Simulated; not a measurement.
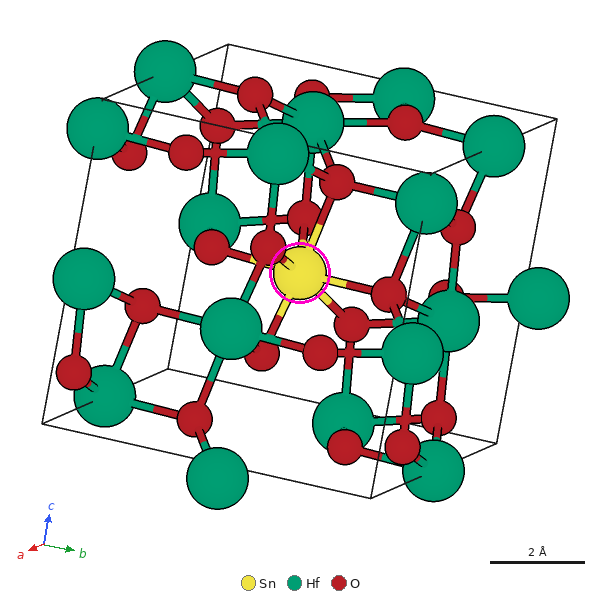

The structure above is drawn in ball-and-stick style and viewed slightly off an axis. One supercell is framed, with atoms on its boundary repeated. The host is HfO₂, in a cell of 24 sites, and the cell is neutral. A ring marks the defect's site.

### What defect is present?

Tin on a hafnium site (a substitutional impurity). It is bonded to seven O at about 2.0 to 2.3 Å. Some metal-metal contacts may not be counted.

The atoms were relaxed in the host's cell with the program, DFT PBEsol, scalar-relativistic, plane waves, PAW.

Timing: the PBEsol relaxation behind this (24 atoms in its input) took 34 s of wall time on 8 threads of Arm Neoverse V1, with a peak memory of 1.3 GiB. The machine was shared, and the program was a development build.
